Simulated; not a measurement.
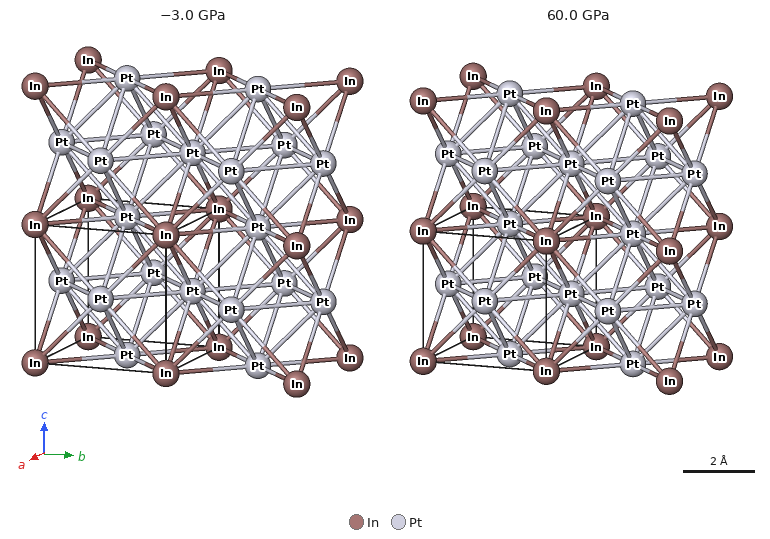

A crystal of InPt3 (set up in Pm-3m), relaxed (cell and atoms) at several target pressures. The picture shows the first and the last member. A ball-and-stick model of the cell of the calculation, repeated 1 × 2 × 2 with one cell outlined, seen slightly off an axis.

Computed with an electronic-structure code: DFT PBEsol, scalar-relativistic, plane waves, PAW. (plane-wave cutoff 420 eV; k-point mesh 10 × 10 × 10 at −3.0 to 30.0, 12 × 12 × 12 at 60.0 GPa; occupations gaussian; smearing width 0.1 eV; no spin polarisation; cell and atoms relaxed; force threshold 0.008 eV/Å)

| pressure (GPa) | volume (Å³/atom) | a (Å) |
| --- | --- | --- |
| −3.0 | 16.131 | 4.011 |
| 0.0 | 15.915 | 3.993 |
| 3.0 | ? | ? |
| 8.0 | 15.410 | 3.950 |
| 15.0 | 15.040 | 3.918 |
| 30.0 | 14.391 | 3.861 |
| 60.0 | 13.446 | 3.775 |

> One row is withheld. What does the calculation give there?

Murnaghan's form V = V₀(1 + B′P/B₀)^(−1/B′), with V₀ = 15.915 Å³ from the row at zero pressure, fits the other rows with B₀ = 231 GPa and B′ = 4.82 (largest miss 0.003 Å³). At 3.0 GPa it gives 15.915 × (1 + 4.82 × 3.0/231)^(−1/4.82) = 15.716 Å³ per atom. The calculation gives 15.713 Å³/atom (a = 3.976 Å). The estimate is 0.003 Å³/atom too high. From the first member to the last: In–Pt 2.836 → 2.669 Å, Pt–Pt 2.836 → 2.669 Å.

The whole series:

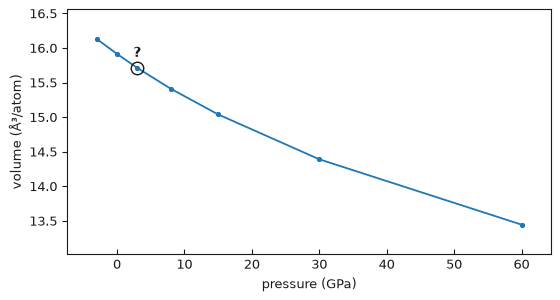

Each member starts from this one structure; whether another phase lies lower wasn't checked.

Time and hardware: 7 of the runs behind this (inputs of 4 atoms) took 7.3 to 42 s of wall time each (median 28 s), on 1 to 4 threads of Arm Neoverse V2. Of these: PBEsol cell relaxation, 7.3 s on 4 threads. Launch command of the longest: `dft run input.yaml --threads 1 --pin off --max-ram 2560MiB --backend cpu --events-out ev --progress --plain --runs-dir out`. The hosts were shared, and the program was a development build.
